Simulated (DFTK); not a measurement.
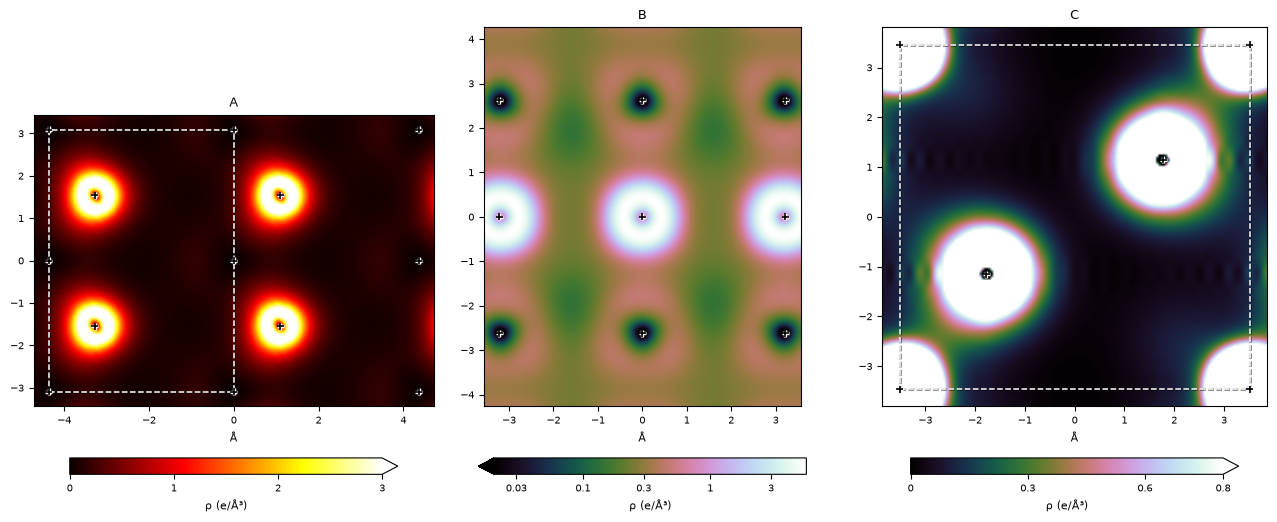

The valence charge density (pseudo) of 3 systems, each on a plane through atoms (crosses mark nuclei in the plane).

These are results of Kohn-Sham DFT of a periodic cell, PBE, dojo.nc.sr.PBE.v0_4_1.standard.upf in DFTK, not measurements.

System 1: HfTe₂, the (110) plane of the conventional cell. Space group P-3m1; a structure from a database of computed crystals, not necessarily the ambient phase.

```xyz
3
Lattice="3.9924 0.0000 0.0000 -1.9962 3.4575 0.0000 0.0000 0.0000 7.0324" Properties=species:S:1:pos:R:3 pbc="T T T"
Hf    0.0000    0.0000    0.0000
Te    1.9962    1.1525    5.2933
Te    0.0000    2.3050    1.7391
```

System 2: Si₂W, the (100) plane of the conventional cell. Space group I4/mmm; computed pressure about 3 GPa in this cell.

```
W Si
1.0
     3.21380    0.00000    0.00000
     0.00000    3.21380    0.00000
     0.00000    0.00000    7.82990
W Si
2 4
Direct
  0.00000 0.00000 0.00000
  0.50000 0.50000 0.50000
  0.00000 0.00000 0.66530
  0.50000 0.50000 0.16530
  0.00000 0.00000 0.33470
  0.50000 0.50000 0.83470
```

System 3: AlN, the (011) plane of the conventional cell. Space group F-43m; a structure from a database of computed crystals, not necessarily the ambient phase; computed pressure about 4 GPa in this cell.

```xyz
8
Lattice="4.3680 0.0000 0.0000 0.0000 0.0000 -4.3680 0.0000 4.3680 0.0000" Properties=species:S:1:pos:R:3 pbc="T T T"
Al    2.1840    0.0000   -2.1840
Al    0.0000    2.1840   -2.1840
Al    0.0000    0.0000    0.0000
Al    2.1840    2.1840    0.0000
N     1.0920    1.0920   -3.2760
N     3.2760    3.2760   -3.2760
N     3.2760    1.0920   -1.0920
N     1.0920    3.2760   -1.0920
```

Which map belongs to which system?

Answer. Panel A is system 3, AlN: the plane holds Al and N. Al–N (1.89 Å): ρ is about 0.67 e/Å³ halfway. Panel B is system 2, Si₂W: the plane holds W and Si. Si–W (2.62 Å): ρ at the midpoint is about 0.42 e/Å³. Panel C is system 1, HfTe₂: the plane holds Hf and Te. Hf–Te (2.89 Å): the density is about 0.35 e/Å³ at the midpoint.

Cost: 3 timed runs behind this (PBE single point; inputs of 2 to 3 atoms) needed 3 to 9.4 min of wall time each, on one thread of Intel Xeon 6975P-C (Granite Rapids) or Intel Xeon Platinum 8375C (Ice Lake). Launch command: `julia --threads=1 run.jl`. The hosts were shared with other jobs, which can slow a run.
